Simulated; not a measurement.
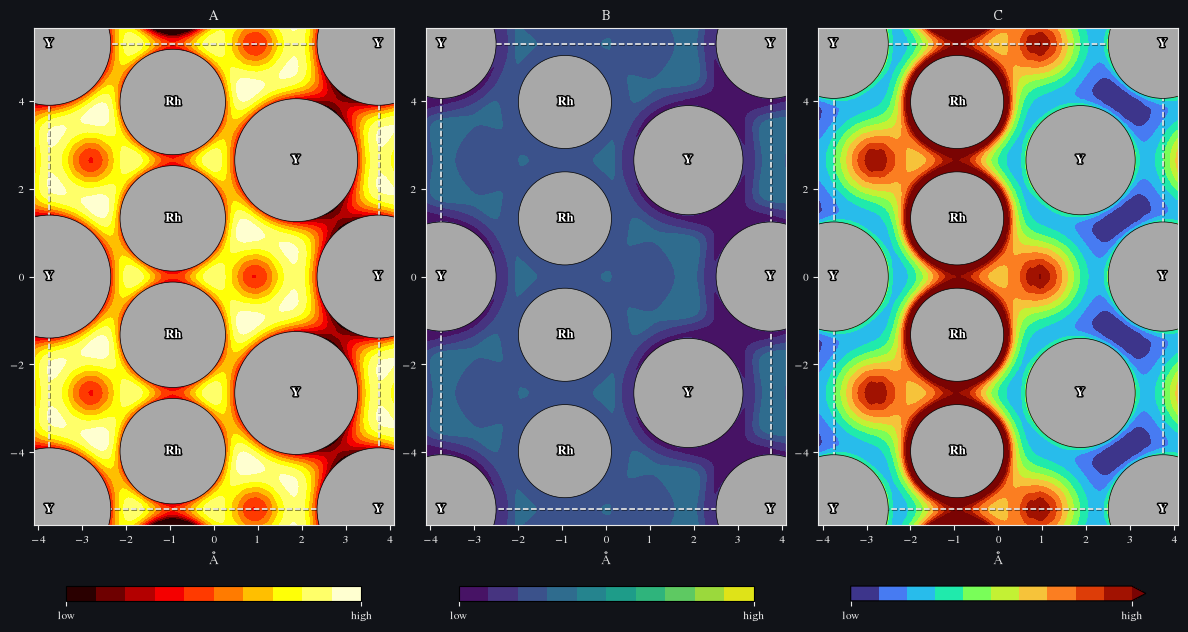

YRh$_{2}$: 3 fields on the (011) plane of the conventional cell, with unlabelled colour scales. Grey discs cover the atomic cores.

Space group Fd-3m; computed without spin polarisation.

Theory: DFT r2SCAN, scalar-relativistic, plane waves, PAW.

```cif
data_structure
_symmetry_space_group_name_H-M 'P 1'
_symmetry_Int_Tables_number 1
_cell_length_a 7.4983
_cell_length_b 7.4983
_cell_length_c 7.4983
_cell_angle_alpha 90.000
_cell_angle_beta 90.000
_cell_angle_gamma 90.000
_cell_volume 421.58
loop_
_atom_site_label
_atom_site_type_symbol
_atom_site_fract_x
_atom_site_fract_y
_atom_site_fract_z
_atom_site_occupancy
Y1 Y 0.00000 0.00000 0.00000 1
Y2 Y 0.50000 0.50000 0.00000 1
Y3 Y 0.50000 0.00000 0.50000 1
Y4 Y 0.00000 0.50000 0.50000 1
Y5 Y 0.25000 0.25000 0.25000 1
Y6 Y 0.75000 0.75000 0.25000 1
Y7 Y 0.75000 0.25000 0.75000 1
Y8 Y 0.25000 0.75000 0.75000 1
Rh1 Rh 0.62500 0.12500 0.12500 1
Rh2 Rh 0.12500 0.62500 0.12500 1
Rh3 Rh 0.12500 0.12500 0.62500 1
Rh4 Rh 0.62500 0.62500 0.62500 1
Rh5 Rh 0.62500 0.37500 0.37500 1
Rh6 Rh 0.12500 0.87500 0.37500 1
Rh7 Rh 0.12500 0.37500 0.87500 1
Rh8 Rh 0.62500 0.87500 0.87500 1
Rh9 Rh 0.87500 0.37500 0.12500 1
Rh10 Rh 0.37500 0.87500 0.12500 1
Rh11 Rh 0.37500 0.37500 0.62500 1
Rh12 Rh 0.87500 0.87500 0.62500 1
Rh13 Rh 0.87500 0.12500 0.37500 1
Rh14 Rh 0.37500 0.62500 0.37500 1
Rh15 Rh 0.37500 0.12500 0.87500 1
Rh16 Rh 0.87500 0.62500 0.87500 1
```

> Which field does each panel show? The fields are: electron localisation function, electrostatic potential energy of an electron and valence pseudo-density.

Panel A: electrostatic potential energy of an electron (low next to the atoms, rising into the space between them). Panel B: electron localisation function. Panel C: valence pseudo-density. From the grid: Rh–Rh (2.65 Å): the density is about 0.39 e/Å³ at the midpoint; the ELF is about 0.25 at the midpoint (no localised pair shows between them). Y–Rh (3.11 Å): the density is about 0.18 e/Å³ at the midpoint; the ELF is about 0.20 at the midpoint (no shared electron pair shows on this line).

Time and hardware: a run of the r2SCAN cell relaxation behind this (6 atoms in its input) took 93 s (wall time) on one thread of Arm Neoverse V1. The command was `dft run input.yaml --threads 1 --pin off --max-ram 2560MiB --backend cpu --events-out ev --progress --plain --runs-dir out`. The host was shared, and the program was a development build.
